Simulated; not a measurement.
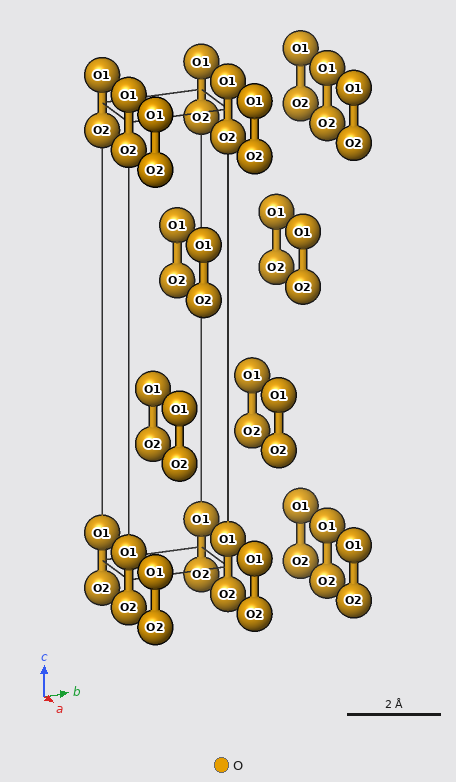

*The structure (ball-and-stick view of the cell 3 times as large as that of the calculation, set on its symmetry axes, repeated 2 × 2 × 1, seen slightly off an axis; atoms are numbered from 1 in the order of the input). An atom can appear more than once, as a periodic image.*

Near neighbours in the periodic cell (some may lie outside the picture): O has 1 O at 1.20 Å.

## O: single-point calculation

The run: single-point calculation of O (2 atoms in the cell). Method and program: DFT r2SCAN, scalar-relativistic, plane waves, PAW, spin-polarised.

The structure derives from an entry of the Crystallography Open Database. It belongs to a series of runs on one base structure; here: band edges sought over the zone. Figures and captions count atoms from 1; the log counts them from 0 in places.

### Log
```
Engine: dft, aarch64-unknown-linux-gnu
Pseudopotentials: kind: paw
Pseudopotential: O, paw, valence charge 6, recommended cutoff 500 eV (meta_gga), O.paw
Functional definition: r2SCAN
  parameter k0 = 0.174
  parameter k1 = 0.065
  parameter a1 = 4.9479
  exchange = r2scan_x(k0 = k0, k1 = k1, a1 = a1)
  correlation = r2scan_c
Crystal: 2 atoms, lattice volume = 23.525 Å³
Basis set: ecut = 500 eV, 589 PW (Γ), exchange–correlation on 120×120×120 points (64 copies of the dense FFT grid, shifted against one another)
Bands: 11, of which v1, the nominal top of the filled ones, is band 6 counted from 1 (5 counted from 0)
Symmetry: 12 space group operations
Space group: R-3m (ITA 166), of the structure as read, at distance tolerance 2.9e-5 Å
Magnetic group: BNS 166.97 (UNI 1327), of the structure as read, at distance tolerance 2.9e-5 Å
k-points: 189 of 1728
Non-local potential: O, projectors of the file, l = 0: 2, l = 1: 2, l = 2: 1
PAW form: soft (Blöchl's): semilocal exchange-correlation on the pseudo side does not see the compensation charge
PAW frozen core: O, regenerated for the run's functional (the file was generated under x = pbe(κ = 0.804, μ = 0.2195149727645171), c = pbe(β = 0.06672455060314922))
PAW one-centre angular grid: O, 302 points (default); XC on 160 Gauss nodes
Initial density: read from a saved state, or passed on in memory by an earlier SCF of this step, an earlier step, the calling program or the single point that the run made first
Stability of the state it starts from, as read at its close in the collinear treatment: not read, because the mixer in use, unlike msr1, does not test its closes by its own steps (another_mixer); its run was given moments
Starting moments: Σ|m| = 1.26 μB on 2 of 2 sites; this step starts from the density that it was given
Initial wavefunctions: pseudopotential atomic-orbital guess
Functional: x = r2scan, c = r2scan; τ floored in thin density (d = 2e-4 eV/Å³)
iter 1 solved again at ethr=3.16e-7 eV; its pass at ethr=3.10e-3 eV (dr2=3.80e-5 eV) is discarded
SCF iter   1: F=—  HF=-1131.807150 eV  |F-HF|=—  |Δ(HF+E_count)|=         —  Δρ=8.23e-7 (↑6.06e-7 ↓8.23e-7)  dr2=1.73e-10  dr2_τ=2.85e-11  dr2_m=6.20e-12  M=2.000 μB ∫|m|=2.071 μB  β_m=1.20  ethr=3.16e-7  ⟨swp⟩=3.0  Hψ=36139  notcnv=0
eigensolver tolerance schedule: the retry pair's looser diagonalisation over-reported the residual by 219698.00 of it (diagonalisation noise at an unbounded share of the residual, at the tolerance the schedule requests for it); recorded, not acted on — ethr = c·dr2/N_el stays at c = 1.0e-1
preconditioner: auto → none  [insulator: Δε(μ)=1.033 eV  Ē_g=19.409 eV  σ=0.020 eV  W_gap=1.00  n_scr=2 (ndim 8)  ℏωp=24.2 eV  f_vac=0.035  D(μ)=0.00/eV (n_scr^D=0)  ε∞_Penn≈2.6]
SCF iter   2: F=-1131.807150 eV  HF=-1131.807150 eV  |F-HF|=9.09e-13  |Δ(HF+E_count)|=   5.65e-8  Δρ=4.29e-7 (↑3.82e-7 ↓4.29e-7)  dr2=4.32e-11  dr2_τ=2.40e-11  dr2_m=6.12e-12  M=2.000 μB ∫|m|=2.071 μB  ethr=1.44e-12  ⟨swp⟩=4.3  Hψ=14386  notcnv=0
SCF 1 converged in 2 iterations: F = -1131.807150 eV  dr2 = 4.32e-11
  greatest PAW one-centre occupation: 0.895 electrons in one spin orbital (limit 2), on the O atom at site 1 (counted from 0), in its partial waves of l = 0
this state was not tested for a lower state beside it, because the mixer in use, unlike msr1, does not test its closes by its own steps (another_mixer; see scf.mixing.algorithm and scf.lower_state_search)
NSCF: frozen V_eff on 32 k-points
NSCF: frozen V_eff on 32 k-points
NSCF: frozen V_eff on 32 k-points
NSCF: frozen V_eff on 32 k-points
NSCF: frozen V_eff on 32 k-points
NSCF: frozen V_eff on 8 k-points
NSCF: frozen V_eff on 8 k-points
NSCF: frozen V_eff on 8 k-points
NSCF: frozen V_eff on 5 k-points
NSCF: frozen V_eff on 3 k-points
SCF converged after 2 iterations
Magnetization: 2.0000 μB (7.0000 up, 5.0000 down)
Absolute magnetization: 2.0718 μB (∫|ρ↑−ρ↓|, with the PAW one-centre terms)
Spin contamination: 0.0089 ħ² per cell (⟨S²⟩ above its minimum at these occupations)
Per-site moments (μB) at R_I (Å): [(0.5725764156282811, 0.49623455661050386), (0.5725764156282812, 0.49623455661050386)]
Free energy (F): -1131.807150 eV
Harris-Foulkes:  -1131.807150 eV  (|F-HF|=9.09e-13)
Internal energy: -1131.807150 eV  (E = F + TS)
E sigma→0 (E₀):  -1131.807150 eV
Fermi energy:    2.090488 eV
--- Per-component energies (eV) ---
  E_band       = -106.707046
  E_kinetic    = 345.039627
  E_local      = -833.145822  (includes V_loc(G=0)·N_el)
  E_nonlocal   = 97.493285
  E_hartree    = 274.480057
  E_xc         = -142.386383
  E_vxc        = -206.449480  (∫ρ·V_xc dr)
  E_paw        = -319.209079  (= ΣΔE_a)
  E_vpaw       = -72.967051  (= ΣTr[D̂ρ^β])
  E_aug_tail   = 0.002033  (compensation charges beyond the density's cutoff)
  E_vtau       = 14.360284  (kinetic-family band-sum trace: ∫τ·v_τ [+ j·A + Jᵃ·Aᵃ] dr)
  E_ewald      = -554.016985
  E_core_change = -0.063882  (= ΣΔE_core)
  E_smearing   = -0.000000  (= −TS)
  E_closure    = -0.000000  (closes the sum)
  Σ components = -1131.807150   (vs F -1131.807150, Δ=0.00e0)
--- Forces (eV/Å), atoms counted from 1 ---
  atom   1  O     -0.00000000     0.00000000     0.00699445
  atom   2  O      0.00000000    -0.00000000    -0.00699445
  max |Σ_I F_I| component: 1.85e-17 eV/Å
--- Stress (GPa, compression-positive) ---
        8.007709       0.000000       0.000000
        0.000000       8.007709       0.000000
       -0.000000       0.000000       8.066425
  P = ⅓ Tr σ = 8.0273 GPa (80.273 kbar)
--- Band table (eV; the first three rows and the last of 378) ---
  k-point 0 ↑: bands = ["-26.8206", "-13.6011", "-7.5134", "-5.3115", "-5.3115", "1.2702", "1.2702", "10.9069", "13.6308", "18.9974", "21.7905"]
  k-point 1 ↑: bands = ["-26.7960", "-13.5981", "-7.4792", "-5.4172", "-5.3350", "1.1864", "1.2367", "11.1256", "13.6277", "18.9217", "21.9738"]
  k-point 2 ↑: bands = ["-26.7278", "-13.5890", "-7.3975", "-5.6866", "-5.3986", "0.9673", "1.1459", "11.7035", "13.6224", "18.8356", "20.9306"]
  k-point 188 ↓: bands = ["-25.3428", "-12.6871", "-3.9564", "-2.7374", "-2.7374", "5.2261", "5.2261", "11.7573", "11.8240", "17.4010", "24.1201"]
--- Löwdin populations: 2 sites ---
  site symbol       q [e]    m [muB]
     0      O      5.9522     0.9955
     1      O      5.9522     0.9955
  spilling = 0.007959 (of n_electrons = 12.000000)
```

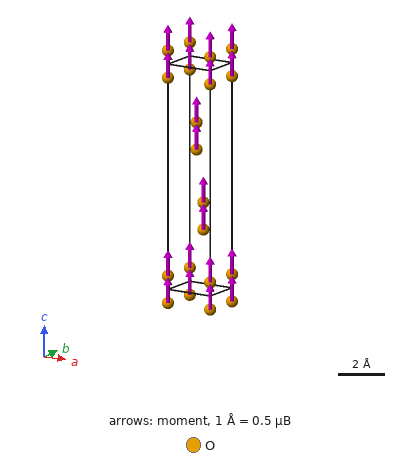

*Magnetic moments of the sites as pink arrows (ball-and-stick view of the cell 3 times as large as that of the calculation, set on its symmetry axes, seen slightly off an axis); small moments hardly show. The run is collinear, so the axis drawn is arbitrary.*

Site moments: O1, O2 (0.57 μB). They are counted near the atoms and needn't add up to the moment of the cell. Atoms are counted from 1 in the order of the input.

This output came from the following input.

### Input file
```yaml
crystal:
  lattice:
    - [1.4292843624, 0.8251977114, 3.3242958554]
    - [-1.4292843624, 0.8251977114, 3.3242958554]
    - [0.0, -1.6503954227, 3.3242958554]
  atoms:
    - { symbol: O, position: [0.0603131669, 0.0603131669, 0.0603131669], spin: 0.63 }
    - { symbol: O, position: [0.9396868331, 0.9396868331, 0.9396868331], spin: 0.63 }
basis:
  ecutwfc: 500
kpoints:
  mp_grid: { grid: [12, 12, 12] }
  band_path: { path: [VBM, CBM], npoints: 2 }
hamiltonian:
  xc: r2scan
scf:
  occupations: { method: gaussian, width: 0.02 }
output:
  forces: true
  stress: true
  eigenvalues: true
  populations: true
magnetization:
  spin_polarized: true
checkpoint:
  read: start.run
  write: ck
  compress: false
  write_wavefunctions: false
  write_every: 100000
```

Run as:
```bash
dft run input.yaml --threads 1 --pin off --max-ram 2560MiB --backend cpu --events-out ev --progress --plain --runs-dir out
```

### Summary

```tsv
quantity	value
outcome	converged
space group (tolerance 0.01 Å)	R-3m (166)
electrons treated	12
free energy	−1131.8072 eV
Fermi energy	2.090 eV
gap on the k-point mesh	1.03 eV
gap on the band path	1.03 eV
net moment of the cell	2.00 μB
integrated absolute moment	2.07 μB
pressure	8.03 GPa
largest force (length of the vector)	0.007 eV/Å
hardware	1 thread of Arm Neoverse N1, 24 GiB of memory available, shared host
wall time	29 s
peak memory	0.47 GiB
```

### Notes

The electronic state found may not be the lowest one. Warnings of the run: no lower state was ruled out. The cell is under a pressure of 8.0 GPa at this level, so it is not at its volume of zero pressure.
